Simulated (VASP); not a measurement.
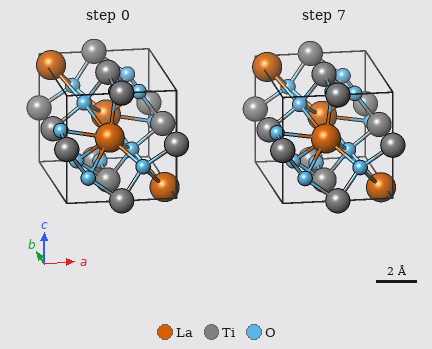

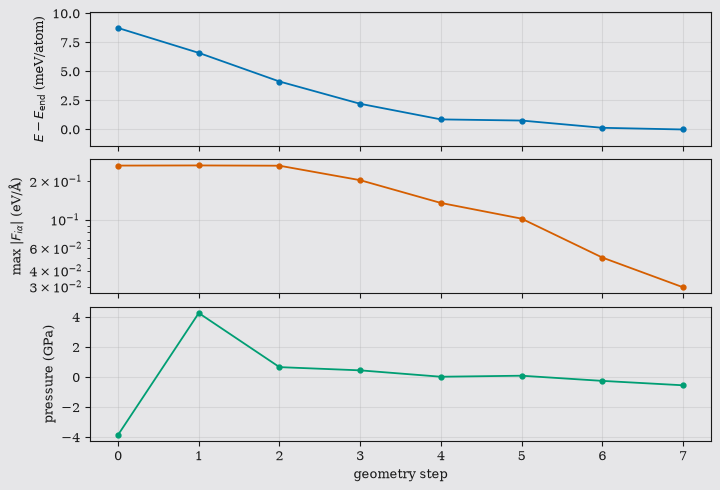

First and last geometry of a relaxation of a crystal of LaTiO3 (set up in Pnma), with the history of the run. The picture is a ball-and-stick view of the cell of the calculation, seen slightly off an axis.

The run lets cell and atoms move.

Level of theory: VASP 6.6.1, Kohn-Sham DFT of a periodic cell, PBE with D3(BJ), VASP PAW PBE potentials, recommended.

Input file:
```
PREC = Accurate ; ENCUT = 600
EDIFF = 1E-6 ; ISMEAR = 1
SIGMA = 0.1 ; LREAL = False
LASPH = True ; NELM = 80
ALGO = Normal ; ISIF = 3
LWAVE = False ; LCHARG = False
GGA = PE ; IVDW = 12
IBRION = 2 ; NSW = 90
EDIFFG = -0.01 ; KPAR = 8
```

Command:
```bash
cat potpaw_PBE.64/La/POTCAR potpaw_PBE.64/Ti_sv/POTCAR potpaw_PBE.64/O/POTCAR > POTCAR
mpirun -np 8 vasp_std > vasp.out
```

### Read the history and describe the run.

The run was cut off at its time limit before it had confirmed the relaxation, so the last structure need not be the relaxed one. After 7 geometry steps the energy has fallen by 8.8 meV per atom. Largest force component: 0.26 eV/Å at the start, 0.03 eV/Å at the end. The pressure goes from −3.84 to −0.54 GPa. The largest moves relative to the cell, 0.067 Å, are those of O atoms. Largest moves by element: O 0.067 Å, La 0.009 Å. Ti stays in place. The drawn cell changes as follows: a 5.616 → 5.632 Å (+0.3 %), b 7.915 → 7.863 Å (−0.6 %), c 5.634 → 5.538 Å (−1.7 %); the volume changes by −2.1 %. Among the contacts that change: La–O 3.234 → 3.123 Å, La–Ti 3.491 → 3.436 Å, La–O 2.765 → 2.724 Å, La–Ti 3.413 → 3.374 Å. Among the angles between lasting bonds that change: Ti–O–Ti 154.2° → 158.1°, La–O–La 159.7° → 163.0°, Ti–O–Ti 153.3° → 156.0°. The space group stays Pnma (No. 62). It ran on 8 threads of Intel(R) Xeon(R) 6975P-C (Granite Rapids) (shared host).

The PBE+D3(BJ) cell relaxation behind this (20 atoms in its input) was stopped at its time limit after 51 min of wall time on 8 MPI ranks of Intel Xeon 6975P-C (Granite Rapids). The machine was shared with other jobs.
